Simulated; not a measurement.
Convergence test: the k-point mesh is varied and all else is held.
- system: NaCl (Pm-3m, 2 atoms in the cell; far from its equilibrium volume)
- method: DFT, PBE, PAW with the program's default frozen-core files, scalar-relativistic; cutoff 420 eV, Fermi–Dirac smearing of 0.03 eV
ΔE is the free energy less its value at the densest setting, 13×13×13.
Dashed lines or grey bands mark the tolerance: 1 meV/atom and 0.1 GPa.
Values: 3×3×3, 4×4×4, 7×7×7 and 13×13×13.

Q: How do the results converge (to 1 meV/atom and 0.1 GPa)?

A: The free energy is within 1 meV/atom of the densest setting's value from 7×7×7 on. It is off by 110 meV/atom at 3×3×3 and 28 meV/atom at 4×4×4 (always above it). The pressure is within 0.1 GPa of the densest setting's value from 7×7×7 on. It is off by 3.6 GPa at 3×3×3 and 1.1 GPa at 4×4×4 (always above it).

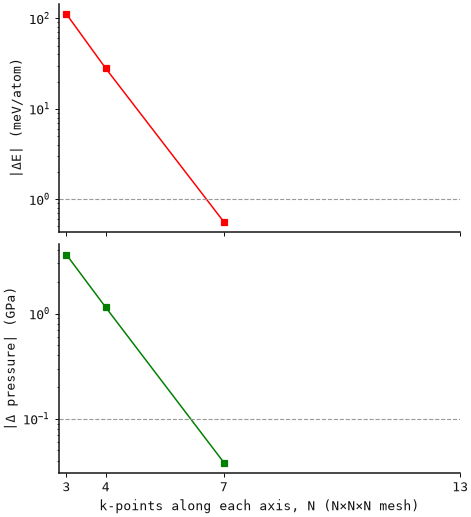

Run times: 4 timed runs behind this (inputs of 2 atoms) needed 1.2 to 3 s of wall time each, on one thread of Intel Xeon Platinum 8488C (Sapphire Rapids). The hosts were shared, and the program was a development build.
